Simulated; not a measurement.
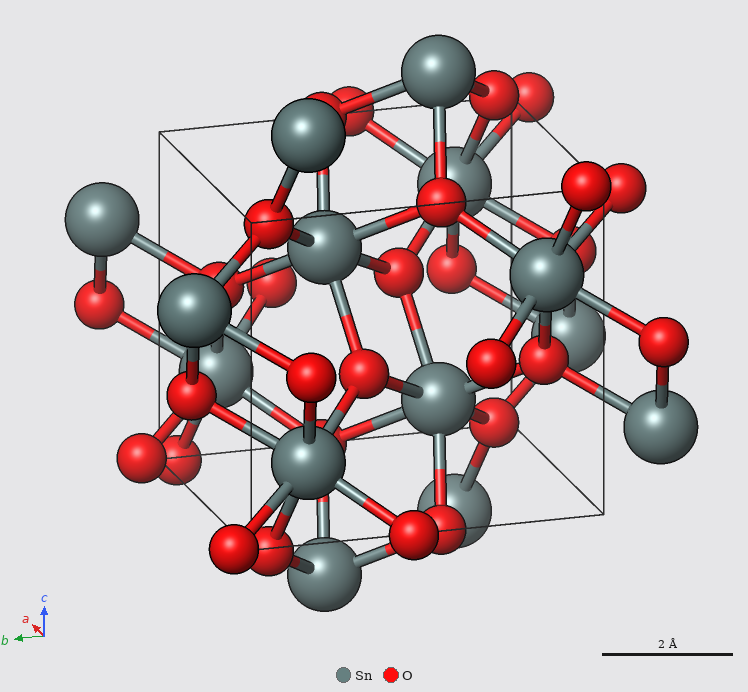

The figure gives a ball-and-stick picture of the atoms, viewed from a general direction. The parallelepiped is the conventional unit cell. Outside the box, the atoms bonded to those within are drawn.

SnO₂, space group Pbcn (No. 60), a = 4.68 Å, b = 5.73 Å, c = 5.34 Å, α = 90.00°, β = 90.00°, γ = 90.00°.

All computed values are from the program, DFT r2SCAN, scalar-relativistic, plane waves, PAW. Settings: plane-wave cutoff 500 eV, a 6×6×6 k-point mesh, Gaussian smearing of 0.02 eV, no spin polarisation.

What does the calculation say: metal or gapped?

A semiconductor at this level, with a gap of 1.92 eV on the k-mesh (the true edges may lie between mesh points, so the gap can be somewhat smaller).

It goes back to a structure listed in the Materials Project. It was relaxed with the program, DFT r2SCAN, scalar-relativistic, plane waves, PAW under a constraint or pressure on the cell, so some stress remains.

The r2SCAN cell relaxation behind this (12 atoms in its input) took 5.6 min on 2 threads of Intel Xeon at 2.5 GHz (Skylake/Cascade Lake), with a peak memory of 1.1 GiB. The host was shared, and the program was a development build.
